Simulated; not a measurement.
Start from this file.

```
CELL_PARAMETERS angstrom
3.20956 0.00000 0.00000
0.00000 3.20956 0.00000
0.00000 0.00000 3.20956
ATOMIC_POSITIONS crystal
Ta 0.50000 0.50000 0.50000
Ru 0.00000 0.00000 0.00000
```

**Summarise the structure in words.**

The solid is TaRu. Space group: Pm-3m (No. 221). Lattice: primitive cubic. It adopts the structure known as caesium chloride (CsCl, B2) type. It has 2 atoms to the cell (1 Ta, 1 Ru). The coordination shell of Ta holds eight Ru in a cubic arrangement at 2.78 Å. Each Ru is bonded to eight Ta in a cubic arrangement at 2.78 Å. Not all metal-metal contacts are counted. The bonds build a three-dimensional framework.

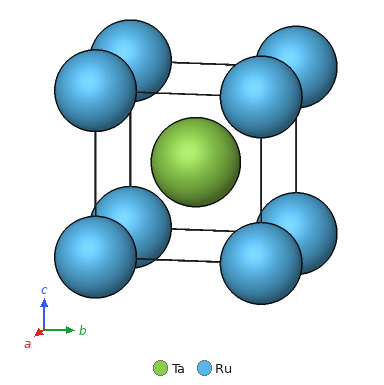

An orthographic spheres-only view of the structure, slightly off an axis. Atoms at the boundary of the conventional unit cell (the box) are drawn once for each face, edge or corner they touch.

The structure was taken from a structure as deposited in the Crystallography Open Database. The cell was then strained or its atoms displaced on purpose. A calculation with the program used it as input.

At this level of theory the cell isn't at rest (stretched, at -16 GPa), so its distances can differ from those at equilibrium, the more so the softer the solid.

Cost: the PBEsol single point behind this (2 atoms in its input) needed 11 s (wall time) on one thread (processor not recorded). Command: `dft run input.yaml --threads 1 --pin off --max-ram 1331MiB --backend cpu --events-out ev --progress --plain --runs-dir out`. The program was a development build.
